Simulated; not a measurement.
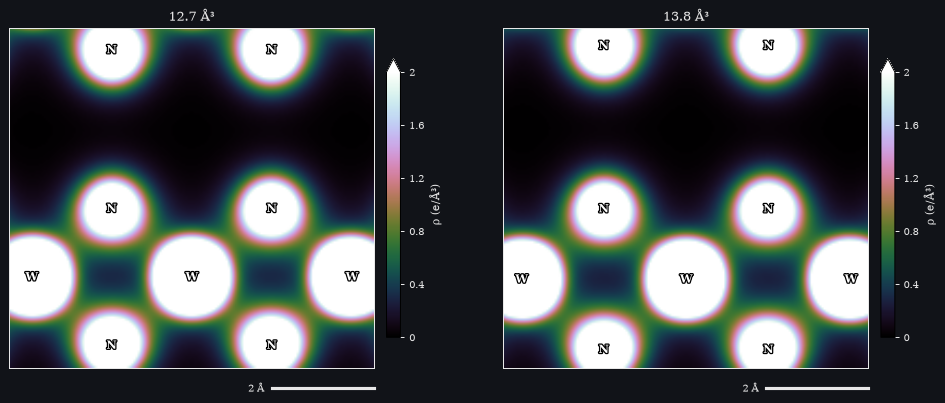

WN2. The valence charge density (pseudo) of cells scaled evenly to different volumes (given per atom above each panel), on the (011) plane of each (indices in the axes of the cell below), at one length scale and on one colour scale.

Method: DFT PBE+D3(BJ), scalar-relativistic, plane waves, PAW.

The largest cell:

```
W N
1.0
     3.21775    0.00000    0.00000
    -1.60888    0.92889    4.63378
     1.60888   -2.78666    0.00000
W N
1 2
Direct
  0.00000 0.00000 0.00000
  0.26017 0.78051 0.26017
  0.73983 0.21949 0.73983
```

| volume (Å³/atom) | W–N contact in the plane (Å) | ρ at its midpoint (e/Å³) | pressure (GPa) | 
| --- | --- | --- | --- |
| 12.74 | 2.060 | 0.861 | −14.4 | 
| 13.48 | 2.099 | ? | ? | 
| 13.85 | 2.118 | 0.764 | −28.8 | 

What values belong in the row with question marks?

Answer. Over the known rows ln ρ falls by 2.06 per Å of W–N distance (the line through the two), which gives 0.795 e/Å³ at 2.099 Å; the calculation gives 0.793 e/Å³. For the pressure, a straight line in volume between the neighbouring rows gives −24.0 GPa; the calculation gives −24.8, lower because pressure rises ever faster on compression.

Run times: 3 timed runs behind this (PBE+D3(BJ) single point; inputs of 3 atoms) took 6.3 to 7.2 s of wall time each, on one thread of AMD EPYC 9R45 (Zen 5). Launch command: `dft run input.yaml --threads 1 --pin off --max-ram 2048MiB --backend cpu --events-out ev --progress --plain --runs-dir out`. The hosts were shared with other jobs. The program was a development build.
